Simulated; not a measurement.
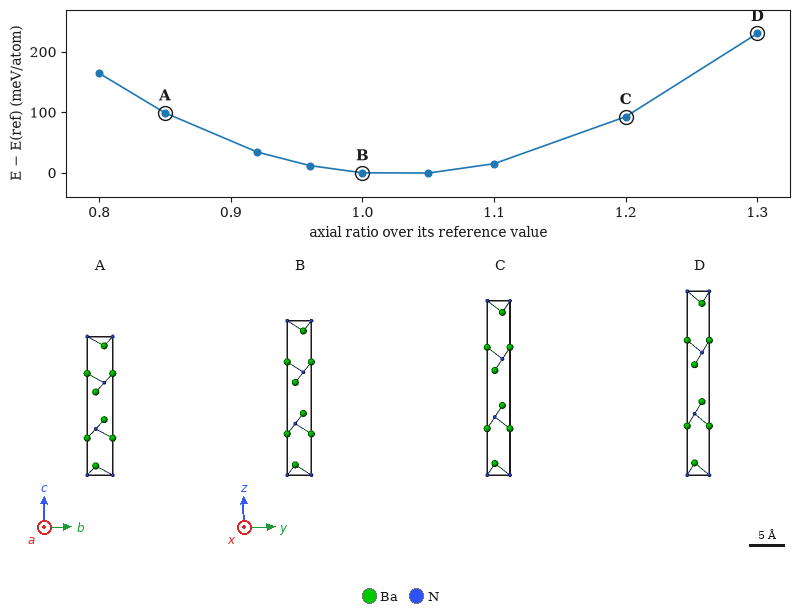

Solid Ba₂N (R-3m): the ratio of the cell's length along z to its lengths across, counted as 1 for the reference, is changed at fixed volume (a c/a path), with the atoms kept at their fractional coordinates. x, y and z are the Cartesian axes of the input. The lettered frames are marked on the plot. Style: ball-and-stick. Shown: the conventional cell (3 times the calculation's cell), along the a axis. Lengths and directions refer to the drawn axes.

The calculation used an electronic-structure code, DFT PBEsol, scalar-relativistic, plane waves, PAW. (plane-wave cutoff 420 eV; k-point mesh 18 × 18 × 18; occupations gaussian; smearing width 0.15 eV; no spin polarisation). Energies (free energies at the smearing named) are counted from the cell as listed in its source, which wasn't relaxed.

What does the scan show?

Of the computed points the lowest is at the relative ratio 1.05, −0.4 meV/atom. At the ends of the scan the energy is 164.4 meV/atom (0.80) and 230.3 meV/atom (1.30). The unrelaxed reference is under a pressure of −0.7 GPa. The distortion keeps the space group R-3m. At the relative ratio 1.30 the cell of the drawing goes a 3.991 → 3.657 Å, b 3.991 → 3.657 Å, c 22.079 → 26.299 Å.

The computed points:

```tsv
axial ratio over its reference value	E − E(ref) (meV/atom)
0.80	164.4
0.85	99.0
0.92	34.3
0.96	11.9
1.00	0.0
1.05	−0.4
1.10	15.0
1.20	92.8
1.30	230.3
```

Cost: 9 of the runs behind this (PBEsol single point; inputs of 3 atoms) needed 56 to 79 s of wall time each (median 61 s), on one thread of Arm Neoverse V1. Launch command: `dft run input.yaml --threads 1 --pin off --max-ram 2560MiB --backend cpu --events-out ev --progress --plain --runs-dir out`. The hosts were shared with other jobs. The program was a development build.
